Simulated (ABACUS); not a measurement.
**Band-structure run, with input and output: ZrB₂**

- system: ZrB₂ (3 atoms in the cell)
- method: Kohn-Sham DFT of a periodic cell, LDA, DFT+U, PseudoDojo NC SR 0.4.1 LDA standard, no spin polarisation (ABACUS 3.10.1)

The structure derives from an entry of the Crystallography Open Database. It belongs to a series of runs on one base structure; here: bands on the converged density.

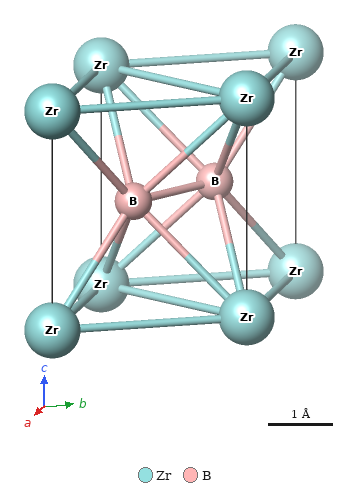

*The structure as given in the input (ball-and-stick view of the cell of the calculation, seen slightly off an axis).*

Near neighbours in the crystal (not all of them lie inside the picture): Zr has 12 B at 2.54 Å and 6 Zr at 3.17 Å; B has 3 B at 1.83 Å and 6 Zr at 2.54 Å.

Input
```
INPUT_PARAMETERS
suffix              ZrB2
calculation         nscf
basis_type          lcao
pseudo_dir          ./
orbital_dir         ./
symmetry            -1
dft_functional      pz
ecutwfc             100.0
pseudo_rcut         7
nspin               1
nbands              19
ks_solver           genelpa
smearing_method     fd
smearing_sigma      0.00367493
scf_thr             1e-06
scf_nmax            120
mixing_type         broyden
mixing_beta         0.2
dft_plus_u          1
orbital_corr        2 -1
hubbard_u           2 0
mixing_restart      0.0005
mixing_dmr          1
init_chg            file
out_band            1
```

File STRU
```
ATOMIC_SPECIES
Zr 91.2240 Zr.upf
B 10.8100 B.upf

NUMERICAL_ORBITAL
Zr_confined-atom_8au_3s2p2d1f.orb
B_confined-atom_7au_2s2p1d.orb

LATTICE_CONSTANT
5.9904318151

LATTICE_VECTORS
1.0000000000 0.0000000000 0.0000000000
-0.5000000000 0.8660254038 0.0000000000
0.0000000000 0.0000000000 1.1145110410

ATOMIC_POSITIONS
Cartesian

Zr
0.0
1
0.0000000000 0.0000000000 0.0000000000 1 1 1

B
0.0
2
0.5000000000 0.2886751346 0.5572555205 1 1 1
-0.0000000001 0.5773502692 0.5572555205 1 1 1
```

File KPT
```
K_POINTS
12
Line
0.00000000 0.00000000 0.00000000 10 // G
0.50000000 0.00000000 0.00000000 10 // M
0.33333333 0.33333333 0.00000000 10 // K
0.00000000 0.00000000 0.00000000 10 // G
0.00000000 0.00000000 0.50000000 10 // A
0.50000000 0.00000000 0.50000000 10 // L
0.33333333 0.33333333 0.50000000 10 // H
0.00000000 0.00000000 0.50000000 1 // A
0.50000000 0.00000000 0.50000000 10 // L
0.50000000 0.00000000 0.00000000 1 // M
0.33333333 0.33333333 0.00000000 10 // K
0.33333333 0.33333333 0.50000000 1 // H
```

Command:
```bash
OMP_NUM_THREADS=1 mpirun -np 4 abacus > log
```

The program's output
```
ABACUS v3.10.1

               Atomic-orbital Based Ab-initio Computation at UStc

 ------------------------------------------------------------------------------------

 READING GENERAL INFORMATION
                           global_out_dir = OUT.ZrB2/
                           global_in_card = INPUT
                               pseudo_dir = ./
                              orbital_dir = ./
                                    DSIZE = 4
                                    GSIZE = 1

 READING UNITCELL INFORMATION
                                    ntype = 2
                  lattice constant (Bohr) = 5.99043
              lattice constant (Angstrom) = 3.17

 READING ATOM TYPE 1
                               atom label = Zr
                      L=0, number of zeta = 3
                      L=1, number of zeta = 2
                      L=2, number of zeta = 2
                      L=3, number of zeta = 1
             number of atom for this type = 1

 READING ATOM TYPE 2
                               atom label = B
                      L=0, number of zeta = 2
                      L=1, number of zeta = 2
                      L=2, number of zeta = 1
             number of atom for this type = 2

                        TOTAL ATOM NUMBER = 3
CARTESIAN COORDINATES ( UNIT =       5.990431815100 Bohr ).
    atom                   x                   y                   z     mag                  vx                  vy                  vz
tauc_Zr1            0.0000000000        0.0000000000        0.0000000000  0.0000        0.0000000000        0.0000000000        0.0000000000
tauc_B1            0.5000000000        0.2886751346        0.5572555205  0.0000        0.0000000000        0.0000000000        0.0000000000
tauc_B2           -0.0000000001        0.5773502692        0.5572555205  0.0000        0.0000000000        0.0000000000        0.0000000000

                          Volume (Bohr^3) = 207.486
                             Volume (A^3) = 30.7463

 Lattice vectors: (Cartesian coordinate: in unit of a_0)
                   +1                  +0                  +0
                 -0.5           +0.866025                  +0
                   +0                  +0            +1.11451
 Reciprocal vectors: (Cartesian coordinate: in unit of 2 pi/a_0)
                   +1            +0.57735                  -0
                   -0             +1.1547                  -0
                   +0                  -0           +0.897254
 The esolver type has been set to : ksdft_lcao

                PAO radial cut off (Bohr) = 7

 Read in pseudopotential file is Zr.upf
                     pseudopotential type = NC
          exchange-correlation functional = SLAPWNOGXNOGC
                 nonlocal core correction = 1
                        valence electrons = 12
                                     lmax = 2
                           number of zeta = 4
                     number of projectors = 6
                           L of projector = 0
                           L of projector = 0
                           L of projector = 1
                           L of projector = 1
                           L of projector = 2
                           L of projector = 2
 XC functional updated to : pz
          exchange-correlation functional = PZ
                PAO radial cut off (Bohr) = 7

 Read in pseudopotential file is B.upf
                     pseudopotential type = NC
          exchange-correlation functional = SLAPWNOGXNOGC
                 nonlocal core correction = 1
                        valence electrons = 3
                                     lmax = 1
                           number of zeta = 2
                     number of projectors = 4
                           L of projector = 0
                           L of projector = 0
                           L of projector = 1
                           L of projector = 1
 XC functional updated to : pz
          exchange-correlation functional = PZ
     initial pseudo atomic orbital number = 18

 SETUP THE ELECTRONS NUMBER
            electron number of element Zr = 12
      total electron number of element Zr = 12
             electron number of element B = 3
       total electron number of element B = 6
            AUTOSET number of electrons:  = 18
                           occupied bands = 9
                                   NLOCAL = 52
                                   NBANDS = 19
                                   NBANDS = 19
                                   NLOCAL = 52

%%%%%%%%%%%%%%%%%%%%%%%%%%%%%%%%%%%%%%%%%%%%%%%%%%%%%%%%%%%%%%%%%%%%%%%%%%%%%%%%%%%%%%%%%%%%%%%%%%%%%%%%%%
 Warning: the number of valence electrons in pseudopotential > 4 for Zr: [Kr] 4d2 5s2
 Pseudopotentials with additional electrons can yield (more) accurate outcomes, but may be less efficient.
 If you're confident that your chosen pseudopotential is appropriate, you can safely ignore this warning.
%%%%%%%%%%%%%%%%%%%%%%%%%%%%%%%%%%%%%%%%%%%%%%%%%%%%%%%%%%%%%%%%%%%%%%%%%%%%%%%%%%%%%%%%%%%%%%%%%%%%%%%%%%

 SETUP THE PLANE WAVE BASIS
 energy cutoff for charge/potential (unit:Ry) = 400
            fft grid for charge/potential = [ 40, 40, 45 ]
                        fft grid division = [ 5, 5, 3 ]
        big fft grid for charge/potential = [ 8, 8, 15 ]
                                     nbxx = 256
                                     nrxx = 19200

 SETUP PLANE WAVES FOR CHARGE/POTENTIAL
                    number of plane waves = 27985
                         number of sticks = 979

 PARALLEL PW FOR CHARGE/POTENTIAL
     PROC   COLUMNS(POT)             PW
        1            244           6996
        2            245           6997
        3            245           6997
        4            245           6995
 --------------- sum -------------------
        4            979          27985
                            number of |g| = 1258
                                  max |g| = 363.448
                                  min |g| = 1.33333

----------- Double Check Mixing Parameters Begin ------------
mixing_type: broyden
mixing_beta: 0.2
mixing_gg0: 1
mixing_gg0_min: 0.1
mixing_ndim: 8
----------- Double Check Mixing Parameters End ------------

 SETUP K-POINTS
                                    nspin = 1
                                   nkstot = 93
K-POINTS DIRECT COORDINATES
 KPOINTS    DIRECT_X    DIRECT_Y    DIRECT_Z  WEIGHT
       1  0.00000000  0.00000000  0.00000000  1.0000
       2  0.05000000  0.00000000  0.00000000  1.0000
       3  0.10000000  0.00000000  0.00000000  1.0000
       4  0.15000000  0.00000000  0.00000000  1.0000
       5  0.20000000  0.00000000  0.00000000  1.0000
       6  0.25000000  0.00000000  0.00000000  1.0000
       7  0.30000000  0.00000000  0.00000000  1.0000
       8  0.35000000  0.00000000  0.00000000  1.0000
       9  0.40000000  0.00000000  0.00000000  1.0000
      10  0.45000000  0.00000000  0.00000000  1.0000
      11  0.50000000  0.00000000  0.00000000  1.0000
      12  0.48333333  0.03333333  0.00000000  1.0000
      13  0.46666667  0.06666667  0.00000000  1.0000
      14  0.45000000  0.10000000  0.00000000  1.0000
      15  0.43333333  0.13333333  0.00000000  1.0000
      16  0.41666666  0.16666666  0.00000000  1.0000
      17  0.40000000  0.20000000  0.00000000  1.0000
      18  0.38333333  0.23333333  0.00000000  1.0000
      19  0.36666666  0.26666666  0.00000000  1.0000
      20  0.35000000  0.30000000  0.00000000  1.0000
      21  0.33333333  0.33333333  0.00000000  1.0000
      22  0.30000000  0.30000000  0.00000000  1.0000
      23  0.26666666  0.26666666  0.00000000  1.0000
      24  0.23333333  0.23333333  0.00000000  1.0000
      25  0.20000000  0.20000000  0.00000000  1.0000
      26  0.16666666  0.16666666  0.00000000  1.0000
      27  0.13333333  0.13333333  0.00000000  1.0000
      28  0.10000000  0.10000000  0.00000000  1.0000
      29  0.06666667  0.06666667  0.00000000  1.0000
      30  0.03333333  0.03333333  0.00000000  1.0000
[... 63 further k points ...]

           k-point number in this process = 93
       minimum distributed K point number = 93

[... K-POINTS CARTESIAN COORDINATES: 93 rows ...]

[... K-POINTS DIRECT COORDINATES: 93 rows ...]

 SETUP PLANE WAVES FOR WAVE FUNCTIONS
     energy cutoff for wavefunc (unit:Ry) = 100
              fft grid for wave functions = [ 40, 40, 45 ]
                    number of plane waves = 4517
                         number of sticks = 295

 PARALLEL PW FOR WAVE FUNCTIONS
     PROC   COLUMNS(POT)             PW
        1             74           1130
        2             74           1130
        3             74           1130
        4             73           1127
 --------------- sum -------------------
        4            295           4517

 SET NONLOCAL PSEUDOPOTENTIAL PROJECTORS
 SET NONLOCAL PSEUDOPOTENTIAL PROJECTORS
 max number of nonlocal projetors among all species is 6

 -------------------------------------------
 NONSELF-CONSISTENT
 -------------------------------------------

 SETUP SEARCHING RADIUS FOR PROGRAM TO SEARCH ADJACENT ATOMS
                  longest orb rcut (Bohr) = 8
   longest nonlocal projector rcut (Bohr) = 1.58
                     search radius (Bohr) = 19.2
              searching radius is (Bohr)) = 19.2
         searching radius unit is (Bohr)) = 5.99
                         PeriodicBoundary = 1
                        Radius(unit:lat0) = 3.2
                                   glayer = [ 5, 5, 4 ]
                             glayer_minus = [ 4, 4, 3 ]

Find the coordinate range of the input atom(unit:lat0).
                                  min_tau = [ -6, -3.46, -3.34 ]
                                  max_tau = [ 6.5, 4.04, 3.9 ]
                                BoxNumber = [ 9, 9, 7 ]

 SETUP EXTENDED REAL SPACE GRID FOR GRID INTEGRATION
                          real space grid = [ 40, 40, 45 ]
                 big cell numbers in grid = [ 8, 8, 15 ]
             meshcell numbers in big cell = [ 5, 5, 3 ]
                        extended fft grid = [ 13, 13, 18 ]
                dimension of extened grid = [ 35, 35, 52 ]
                            UnitCellTotal = 125
              Atom number in sub-FFT-grid = 3
    Local orbitals number in sub-FFT-grid = 52
                                ParaV.nnr = 55270
                                 init_chg = file
 try to read charge from file
 Read in the charge density: OUT.ZrB2//ZrB2-CHARGE-DENSITY.restart

 LCAO ALGORITHM --------------- ION=   1  ELEC=   1--------------------------------
//=========================L(S)DA+U===========================//
atom_type=0  L=2  chi=0    U=2eV
Local occupation matrices
atoms  0
L  2
zeta  0
eigenvalues  0
  0.14479619  0.15724115  0.15724115  0.17501892  0.17501892  0.80931633
//=======================================================//
[... levels at 93 k points of this process ...]

 Density error is 0.000000000000
----------------------------------------------------------
     Energy           Rydberg                 eV
----------------------------------------------------------
 E_KohnSham     -113.2554353283      -1540.9192499358
 E_KS(sigma->0) -113.2552162414      -1540.9162691053
 E_Harris       -113.2554353283      -1540.9192499358
 E_band         -1.9810436704        -26.9534819049
 E_one_elec     -3.9217085821        -53.3575826119
 E_Hartree      12.2906931344        167.2234589967
 E_xc           -25.0525501494       -340.8574314631
 E_Ewald        -96.5907879681       -1314.1850906762
 E_entropy(-TS) -0.0004381739        -0.0059616611
 E_descf        0.0000000000         0.0000000000
 E_exx          0.0000000000         0.0000000000
 E_Fermi        1.1941064534         16.2466517850
----------------------------------------------------------

 charge density convergence is achieved
 final etot is -1540.91924993584 eV
 EFERMI = 16.24665178505 eV

 STATE ENERGY(eV) AND OCCUPATIONS    NSPIN == 1
 1/93 kpoint (Cartesian) = 0.00000 0.00000 0.00000 (887 pws)
       1     -33.167122       0.021505
       2     -11.391860       0.021505
       3     -10.824501       0.021505
       4     -10.824501       0.021505
       5       3.124427       0.021505
       6      13.193684       0.021505
       7      13.193684       0.021505
       8      13.260124       0.021505
       9      13.371634       0.021505
      10      19.413984       0.000000
      11      19.413984       0.000000
      12      20.074743       0.000000
      13      20.074743       0.000000
      14      20.734672       0.000000
      15      20.886635       0.000000
      16      20.886636       0.000000
      17      23.844389       0.000000
      18      25.159183       0.000000
      19      31.358146       0.000000

 2/93 kpoint (Cartesian) = 0.05000 0.02887 0.00000 (891 pws)
       1     -33.164344       0.021505
       2     -11.387768       0.021505
       3     -10.848961       0.021505
       4     -10.829818       0.021505
       5       3.173842       0.021505
       6      13.040527       0.021505
       7      13.192602       0.021505
       8      13.310008       0.021505
       9      13.319628       0.021505
      10      19.381197       0.000000
      11      19.493391       0.000000
      12      19.658061       0.000000
      13      19.794347       0.000000
      14      20.965301       0.000000
      15      21.200069       0.000000
      16      21.315859       0.000000
      17      23.653848       0.000000
      18      25.254327       0.000000
      19      31.471873       0.000000

 3/93 kpoint (Cartesian) = 0.10000 0.05774 0.00000 (891 pws)
       1     -33.156268       0.021505
       2     -11.375855       0.021505
       3     -10.919369       0.021505
       4     -10.845216       0.021505
       5       3.320093       0.021505
       6      12.625169       0.021505
       7      13.177897       0.021505
       8      13.184732       0.021505
       9      13.448802       0.021505
      10      19.008445       0.000000
      11      19.288088       0.000000
      12      19.448301       0.000000
      13      19.690480       0.000000
      14      21.534828       0.000000
      15      21.639304       0.000000
      16      22.108807       0.000000
      17      23.202782       0.000000
      18      25.516233       0.000000
      19      31.807138       0.000000

 4/93 kpoint (Cartesian) = 0.15000 0.08660 0.00000 (879 pws)
       1     -33.143639       0.021505
       2     -11.357214       0.021505
       3     -11.027386       0.021505
       4     -10.869111       0.021505
       5       3.558121       0.021505
       6      12.039801       0.021505
       7      12.978474       0.021505
       8      13.159493       0.021505
       9      13.637825       0.021505
      10      18.425322       0.000000
      11      19.148675       0.000000
      12      19.253289       0.000000
      13      19.868431       0.000000
      14      21.898682       0.000000
      15      22.431999       0.000000
      16      22.769965       0.000000
      17      23.045156       0.000000
      18      25.865650       0.000000
      19      32.347573       0.000000

 5/93 kpoint (Cartesian) = 0.20000 0.11547 0.00000 (871 pws)
       1     -33.127635       0.021505
       2     -11.333612       0.021505
       3     -11.160818       0.021505
       4     -10.899062       0.021505
       5       3.880765       0.021505
       6      11.365572       0.021505
       7      12.753998       0.021505
       8      13.108300       0.021505
       9      13.803131       0.021505
      10      18.044511       0.000000
      11      18.981692       0.000000
      12      19.239757       0.000000
      13      19.810815       0.000000
      14      22.072194       0.000000
      15      22.678800       0.000000
      16      23.468019       0.000000
      17      24.078788       0.000000
      18      26.176514       0.000000
      19      33.069236       0.000000

 6/93 kpoint (Cartesian) = 0.25000 0.14434 0.00000 (871 pws)
       1     -33.109788       0.021505
       2     -11.307299       0.021505
       3     -11.305456       0.021505
       4     -10.932029       0.021505
       5       4.278380       0.021505
       6      10.653008       0.021505
       7      12.531962       0.021505
       8      13.031035       0.021505
       9      13.853657       0.021505
      10      17.989727       0.000000
      11      18.806524       0.000000
      12      19.402795       0.000000
      13      19.463239       0.000000
      14      22.155140       0.000000
      15      23.034503       0.000000
      16      24.605640       0.000000
      17      25.185436       0.000000
      18      26.309707       0.000000
      19      33.942368       0.000000

[... levels at 87 further k points ...]

 --------------------------------------------
 !FINAL_ETOT_IS -1540.9192499358432542 eV
 --------------------------------------------

 Output bands in file: OUT.ZrB2/BANDS_1.dat
```

Summary

- outcome: converged
- space group (tolerance 0.01 Å): P6/mmm (191)
- electrons treated: 18
- Fermi energy of the self-consistent step: 15.629 eV
- hardware: 4 threads of Intel Xeon @ 3.00GHz (Skylake/Cascade Lake), 12 GiB of memory available, shared host
- wall time: 1.5 s (CPU time 5.6 s)
- peak memory: 0.44 GiB

Notes

Points of doubt noted for this run: home made orbitals.
